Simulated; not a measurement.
**Run report: TiB2, geometry relaxation (part 3 of 3)**

TiB2 (slab, 36 atoms in the cell); DFT PBE, scalar-relativistic, plane waves, PAW, no spin polarisation; cutoff 420 eV, 3×3×1 k-mesh, Gaussian smearing of 0.1 eV. The structure derives from an entry of the Crystallography Open Database. The input holds or restrains some coordinates. It belongs to a series of runs on one base structure; here: clean slab, lower planes held.

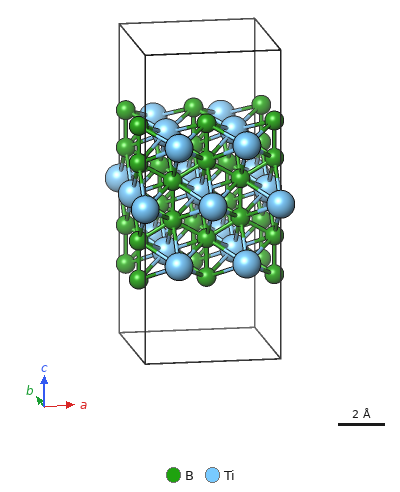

**Figure 1.** The geometry at step 3 of the log (ball-and-stick view of the cell of the calculation, with the vacuum cut short, seen slightly off an axis).

**Trajectory as extended XYZ (Å, eV, eV/Å), 4 frames, from step=1 to step=4**
```
36
Lattice="6.0636 0.0000 0.0000 0.0000 6.4485 0.0000 0.0000 0.0000 23.0017" Properties=species:S:1:pos:R:3:forces:R:3 step=1 energy=-33752.44009
B     3.0318    1.6121    8.0000    0.0000   0.0000   1.2089
B     3.0318    4.8363    8.0000    0.0000   0.0000   1.2089
B     0.0000    1.6121    8.0000    0.0000   0.0000   1.2089
B     0.0000    4.8363    8.0000    0.0000   0.0000   1.2089
Ti    1.5159    0.0000    8.8752    0.0000   0.0000  -1.0960
Ti    1.5159    3.2242    8.8752    0.0000   0.0000  -1.0960
Ti    4.5477    0.0000    8.8752    0.0000   0.0000  -1.0960
Ti    4.5477    3.2242    8.8752    0.0000   0.0000  -1.0960
B     3.0318    1.6121    9.7504    0.0000   0.0000  -0.3566
B     3.0318    4.8363    9.7504    0.0000   0.0000  -0.3566
B     0.0000    1.6121    9.7504    0.0000   0.0000  -0.3566
B     0.0000    4.8363    9.7504    0.0000   0.0000  -0.3566
B     4.5477    1.6121   10.6256    0.0000   0.0000  -0.0099
B     4.5477    4.8363   10.6256    0.0000   0.0000  -0.0099
B     1.5159    1.6121   10.6256    0.0000   0.0000  -0.0099
B     1.5159    4.8363   10.6256    0.0000   0.0000  -0.0099
Ti    3.0318    0.0000   11.5008    0.0000   0.0000   0.0000
Ti    3.0318    3.2242   11.5008    0.0000   0.0000   0.0000
Ti    0.0000    0.0000   11.5008    0.0000   0.0000   0.0000
Ti    0.0000    3.2242   11.5008    0.0000   0.0000   0.0000
B     4.5477    1.6121   12.3760    0.0000   0.0000   0.0099
B     4.5477    4.8363   12.3760    0.0000   0.0000   0.0099
B     1.5159    1.6121   12.3760    0.0000   0.0000   0.0099
B     1.5159    4.8363   12.3760    0.0000   0.0000   0.0099
B     0.0000    1.6121   13.2512    0.0000   0.0000   0.3566
B     0.0000    4.8363   13.2512    0.0000   0.0000   0.3566
B     3.0318    1.6121   13.2512    0.0000   0.0000   0.3566
B     3.0318    4.8363   13.2512    0.0000   0.0000   0.3566
Ti    4.5477    0.0000   14.1264    0.0000   0.0000   1.0960
Ti    4.5477    3.2242   14.1264    0.0000   0.0000   1.0960
Ti    1.5159    0.0000   14.1264    0.0000   0.0000   1.0960
Ti    1.5159    3.2242   14.1264    0.0000   0.0000   1.0960
B     0.0000    1.6121   15.0017    0.0000   0.0000  -1.2089
B     0.0000    4.8363   15.0017    0.0000   0.0000  -1.2089
B     3.0318    1.6121   15.0017    0.0000   0.0000  -1.2089
B     3.0318    4.8363   15.0017    0.0000   0.0000  -1.2089
36
Lattice="6.0636 0.0000 0.0000 0.0000 6.4485 0.0000 0.0000 0.0000 23.0017" Properties=species:S:1:pos:R:3:forces:R:3 step=2 energy=-33752.76899
B     3.0318    1.6121    8.0000    0.0000   0.0000   1.1974
B     3.0318    4.8363    8.0000    0.0000   0.0000   1.1974
B     0.0000    1.6121    8.0000    0.0000   0.0000   1.1974
B     0.0000    4.8363    8.0000    0.0000   0.0000   1.1974
Ti    1.5159    0.0000    8.8752    0.0000   0.0000  -1.0803
Ti    1.5159    3.2242    8.8752    0.0000   0.0000  -1.0803
Ti    4.5477    0.0000    8.8752    0.0000   0.0000  -1.0803
Ti    4.5477    3.2242    8.8752    0.0000   0.0000  -1.0803
B     3.0318    1.6121    9.7504    0.0000   0.0000  -0.3017
B     3.0318    4.8363    9.7504    0.0000   0.0000  -0.3017
B     0.0000    1.6121    9.7504    0.0000   0.0000  -0.3017
B     0.0000    4.8363    9.7504    0.0000   0.0000  -0.3017
B     4.5477    1.6121   10.6256    0.0000   0.0000   0.1206
B     4.5477    4.8363   10.6256    0.0000   0.0000   0.1206
B     1.5159    1.6121   10.6256    0.0000   0.0000   0.1206
B     1.5159    4.8363   10.6256    0.0000   0.0000   0.1206
Ti    3.0318    0.0000   11.5057    0.0000   0.0000   0.0671
Ti    3.0318    3.2242   11.5057    0.0000   0.0000   0.0671
Ti    0.0000    0.0000   11.5057    0.0000   0.0000   0.0671
Ti    0.0000    3.2242   11.5057    0.0000   0.0000   0.0671
B     4.5477    1.6121   12.3860    0.0000   0.0000   0.0447
B     4.5477    4.8363   12.3860    0.0000   0.0000   0.0447
B     1.5159    1.6121   12.3860    0.0000   0.0000   0.0447
B     1.5159    4.8363   12.3860    0.0000   0.0000   0.0447
B     0.0000    1.6121   13.2530    0.0000   0.0000   0.2873
B     0.0000    4.8363   13.2530    0.0000   0.0000   0.2873
B     3.0318    1.6121   13.2530    0.0000   0.0000   0.2873
B     3.0318    4.8363   13.2530    0.0000   0.0000   0.2873
Ti    4.5477    0.0000   14.2090    0.0000   0.0000   0.1352
Ti    4.5477    3.2242   14.2090    0.0000   0.0000   0.1352
Ti    1.5159    0.0000   14.2090    0.0000   0.0000   0.1352
Ti    1.5159    3.2242   14.2090    0.0000   0.0000   0.1352
B     0.0000    1.6121   14.9654    0.0000   0.0000  -0.4698
B     0.0000    4.8363   14.9654    0.0000   0.0000  -0.4698
B     3.0318    1.6121   14.9654    0.0000   0.0000  -0.4698
B     3.0318    4.8363   14.9654    0.0000   0.0000  -0.4698
36
Lattice="6.0636 0.0000 0.0000 0.0000 6.4485 0.0000 0.0000 0.0000 23.0017" Properties=species:S:1:pos:R:3:forces:R:3 step=3 energy=-33752.79783
B     3.0318    1.6121    8.0000    0.0000   0.0000   1.1911
B     3.0318    4.8363    8.0000    0.0000   0.0000   1.1911
B     0.0000    1.6121    8.0000    0.0000   0.0000   1.1911
B     0.0000    4.8363    8.0000    0.0000   0.0000   1.1911
Ti    1.5159    0.0000    8.8752    0.0000   0.0000  -1.0661
Ti    1.5159    3.2242    8.8752    0.0000   0.0000  -1.0661
Ti    4.5477    0.0000    8.8752    0.0000   0.0000  -1.0661
Ti    4.5477    3.2242    8.8752    0.0000   0.0000  -1.0661
B     3.0318    1.6121    9.7504    0.0000   0.0000  -0.2710
B     3.0318    4.8363    9.7504    0.0000   0.0000  -0.2710
B     0.0000    1.6121    9.7504    0.0000   0.0000  -0.2710
B     0.0000    4.8363    9.7504    0.0000   0.0000  -0.2710
B     4.5477    1.6121   10.6256    0.0000   0.0000   0.1387
B     4.5477    4.8363   10.6256    0.0000   0.0000   0.1387
B     1.5159    1.6121   10.6256    0.0000   0.0000   0.1387
B     1.5159    4.8363   10.6256    0.0000   0.0000   0.1387
Ti    3.0318    0.0000   11.5112    0.0000   0.0000  -0.0431
Ti    3.0318    3.2242   11.5112    0.0000   0.0000  -0.0431
Ti    0.0000    0.0000   11.5112    0.0000   0.0000  -0.0431
Ti    0.0000    3.2242   11.5112    0.0000   0.0000  -0.0431
B     4.5477    1.6121   12.3876    0.0000   0.0000  -0.0329
B     4.5477    4.8363   12.3876    0.0000   0.0000  -0.0329
B     1.5159    1.6121   12.3876    0.0000   0.0000  -0.0329
B     1.5159    4.8363   12.3876    0.0000   0.0000  -0.0329
B     0.0000    1.6121   13.2509    0.0000   0.0000   0.0312
B     0.0000    4.8363   13.2509    0.0000   0.0000   0.0312
B     3.0318    1.6121   13.2509    0.0000   0.0000   0.0312
B     3.0318    4.8363   13.2509    0.0000   0.0000   0.0312
Ti    4.5477    0.0000   14.2130    0.0000   0.0000   0.0007
Ti    4.5477    3.2242   14.2130    0.0000   0.0000   0.0007
Ti    1.5159    0.0000   14.2130    0.0000   0.0000   0.0007
Ti    1.5159    3.2242   14.2130    0.0000   0.0000   0.0007
B     0.0000    1.6121   14.9317    0.0000   0.0000   0.0520
B     0.0000    4.8363   14.9317    0.0000   0.0000   0.0520
B     3.0318    1.6121   14.9317    0.0000   0.0000   0.0520
B     3.0318    4.8363   14.9317    0.0000   0.0000   0.0520
36
Lattice="6.0636 0.0000 0.0000 0.0000 6.4485 0.0000 0.0000 0.0000 23.0017" Properties=species:S:1:pos:R:3:forces:R:3 step=4 energy=-33752.79889
B     3.0318    1.6121    8.0000    0.0000   0.0000   1.1917
B     3.0318    4.8363    8.0000    0.0000   0.0000   1.1917
B     0.0000    1.6121    8.0000    0.0000   0.0000   1.1917
B     0.0000    4.8363    8.0000    0.0000   0.0000   1.1917
Ti    1.5159    0.0000    8.8752    0.0000   0.0000  -1.0662
Ti    1.5159    3.2242    8.8752    0.0000   0.0000  -1.0662
Ti    4.5477    0.0000    8.8752    0.0000   0.0000  -1.0662
Ti    4.5477    3.2242    8.8752    0.0000   0.0000  -1.0662
B     3.0318    1.6121    9.7504    0.0000   0.0000  -0.2712
B     3.0318    4.8363    9.7504    0.0000   0.0000  -0.2712
B     0.0000    1.6121    9.7504    0.0000   0.0000  -0.2712
B     0.0000    4.8363    9.7504    0.0000   0.0000  -0.2712
B     4.5477    1.6121   10.6256    0.0000   0.0000   0.1530
B     4.5477    4.8363   10.6256    0.0000   0.0000   0.1530
B     1.5159    1.6121   10.6256    0.0000   0.0000   0.1530
B     1.5159    4.8363   10.6256    0.0000   0.0000   0.1530
Ti    3.0318    0.0000   11.5109    0.0000   0.0000  -0.0076
Ti    3.0318    3.2242   11.5109    0.0000   0.0000  -0.0076
Ti    0.0000    0.0000   11.5109    0.0000   0.0000  -0.0076
Ti    0.0000    3.2242   11.5109    0.0000   0.0000  -0.0076
B     4.5477    1.6121   12.3882    0.0000   0.0000   0.0070
B     4.5477    4.8363   12.3882    0.0000   0.0000   0.0070
B     1.5159    1.6121   12.3882    0.0000   0.0000   0.0070
B     1.5159    4.8363   12.3882    0.0000   0.0000   0.0070
B     0.0000    1.6121   13.2562    0.0000   0.0000   0.0010
B     0.0000    4.8363   13.2562    0.0000   0.0000   0.0010
B     3.0318    1.6121   13.2562    0.0000   0.0000   0.0010
B     3.0318    4.8363   13.2562    0.0000   0.0000   0.0010
Ti    4.5477    0.0000   14.2168    0.0000   0.0000  -0.0019
Ti    4.5477    3.2242   14.2168    0.0000   0.0000  -0.0019
Ti    1.5159    0.0000   14.2168    0.0000   0.0000  -0.0019
Ti    1.5159    3.2242   14.2168    0.0000   0.0000  -0.0019
B     0.0000    1.6121   14.9395    0.0000   0.0000  -0.0059
B     0.0000    4.8363   14.9395    0.0000   0.0000  -0.0059
B     3.0318    1.6121   14.9395    0.0000   0.0000  -0.0059
B     3.0318    4.8363   14.9395    0.0000   0.0000  -0.0059
```

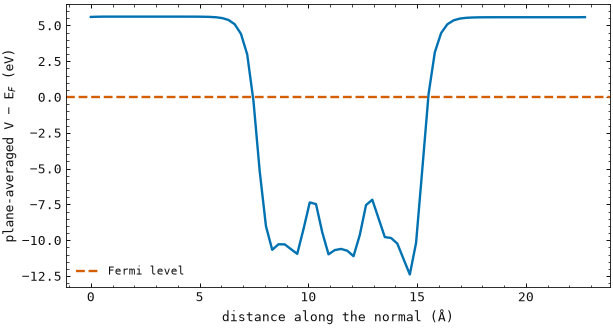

**Figure 2.** Plane average of the electrostatic potential energy of an electron across the cell, from the Fermi level. The vacuum level lies 5.57 eV above the Fermi level on the upper side and 5.62 eV on the lower.

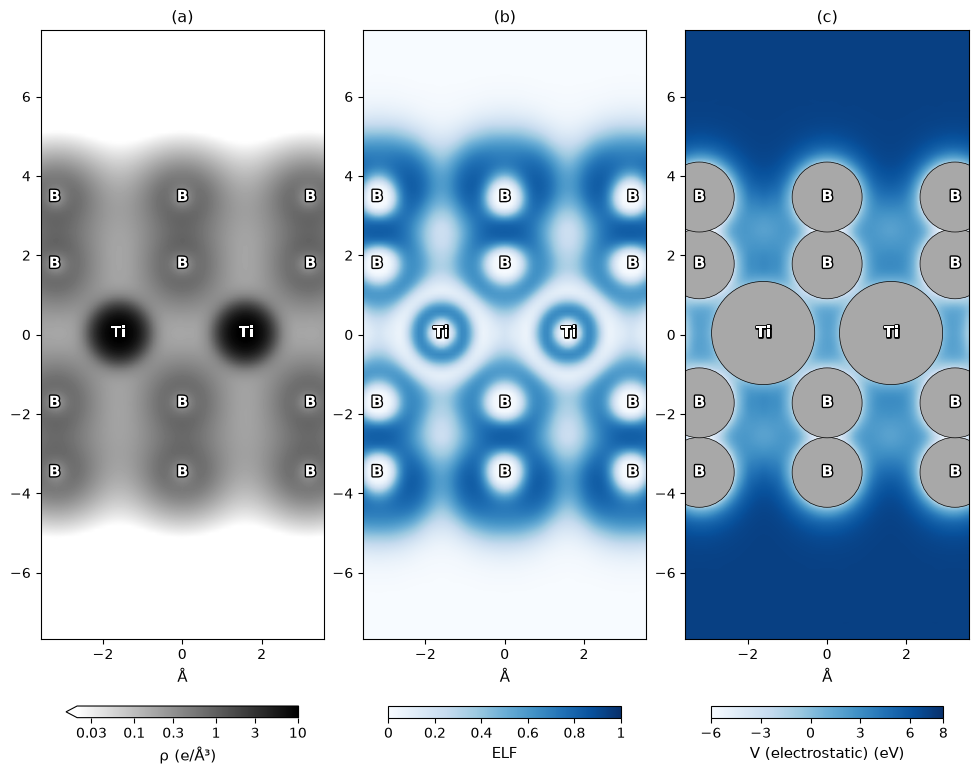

**Figure 3.** (a) valence pseudo-density; (b) electron localisation function; (c) electrostatic potential energy of an electron on the (100) plane of the calculation cell, a cut from vacuum to vacuum. Grey discs, where drawn, cover atomic cores. Atoms in the plane: B and Ti. B–B (1.68 Å): ρ at the midpoint is about 0.87 e/Å³, a local maximum along the line; the ELF peaks at about 0.85 between the atoms (localised, shared-pair bonding). B–B (1.75 Å): the density is about 0.79 e/Å³ at the midpoint, a local maximum along the line; the ELF peaks at about 0.80 between the atoms (a covalent bond). Ti–B (2.38 Å): ρ is about 0.33 e/Å³ halfway; the ELF is about 0.20 at the midpoint. The density dies away to nearly zero in the vacuum. The strong features right at Ti lie inside the PAW spheres (semicore, d or f shells) and say nothing about bonding. The fields are those of the smooth PAW valence density.

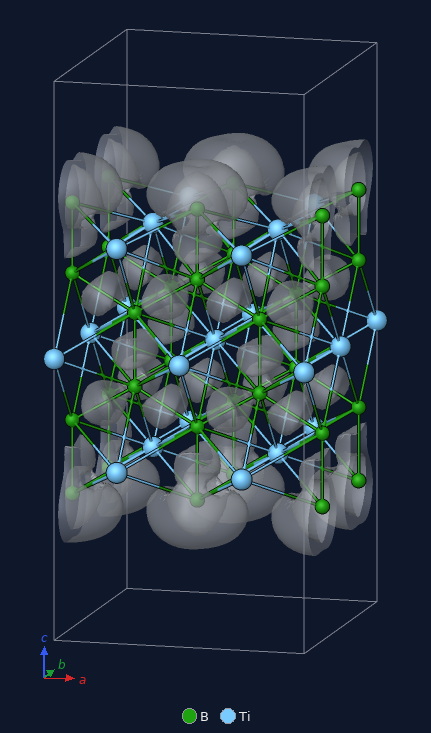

**Figure 4.** Isosurface of the electron localisation function at 0.7 (grey), seen slightly off an axis. Only the valence region is drawn (cores and ρ < 0.01 e/Å³ removed). Sticks mark near contacts. Counts are for one cell; the picture repeats the cell along the surface.  Values along some short contacts: Ti–B (2.33 Å): the ELF is about 0.25 at the midpoint.

**Results in brief**

| quantity | value |
| --- | --- |
| outcome | converged under the restraints of the input |
| electrons treated | 216 |
| free energy | −33752.7989 eV |
| work function, top face | 5.57 eV |
| work function, bottom face | 5.62 eV |
| Fermi energy | 1.518 eV |
| gap on the k-point mesh | none (metallic) |
| final volume | 899.39 Å³ |
| work function (upper face) | 5.57 eV |
| largest force (length of the vector) at the end, held atoms and coordinates included | 1.192 eV/Å |
| wall time | 64 s (CPU time 3.8 min) |
| peak memory | 2.4 GiB |

**Notes**

Warnings of the run: the exchange-correlation potential is rough where the density is thin.

Hardware: 4 threads of Intel Xeon Platinum 8259CL (Skylake/Cascade Lake). The host was shared with other jobs. The program was a development build.
